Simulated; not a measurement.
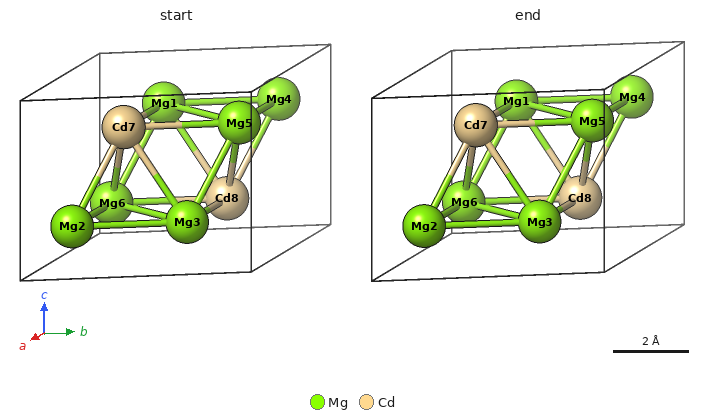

The structure of a crystal of Mg$_{3}$Cd (built on the database_194 type) before (left) and after (right) a relaxation, at one scale.

The picture is a ball-and-stick view of the cell of the calculation, seen slightly off an axis.

Case: structure listed in a database for this formula (P6_3/mmc, No. 194).

Method: DFT PBE, scalar-relativistic, plane waves, PAW. Set-up: plane-wave cutoff 420 eV; k-point mesh 6 × 6 × 8; occupations gaussian; smearing width 0.1 eV; no spin polarisation; cell and atoms relaxed; force threshold 0.01 eV/Å; at most 80 steps.

**Summarise the run.**

The largest moves relative to the cell, 0.007 Å, are those of Mg1, Mg2, Mg3, Mg4, Mg5 and Mg6. Mg1 goes along [1 2 0]. Cd stays in place. Cell: a = b 6.300 → 6.350 Å (+0.8 %), c 4.947 → 5.025 Å (+1.6 %). Volume +3.2 %. Near-neighbour distances that change, for instance: Mg1–Mg2 3.076 → 3.120 Å, Mg1–Mg4 3.166 → 3.204 Å, Mg1–Cd8 3.065 → 3.100 Å, Mg1–Cd7 3.150 → 3.175 Å. The space group stays P6_3/mmc (No. 194). The energy falls by 3.0 meV per atom in 2 accepted moves (3 points after the start). Largest force component: 0.046 eV/Å at the start, 0.0013 eV/Å at the end. The pressure goes from 1.33 to −0.01 GPa. At 1 point the geometry stayed and the basis and grid were re-selected for the new cell (energy shift of 0.1 meV per atom at most each time). Cost: 37 s on 1 thread of AMD EPYC 9B14 (Zen 4) (shared host), peak memory 0.64 GiB.
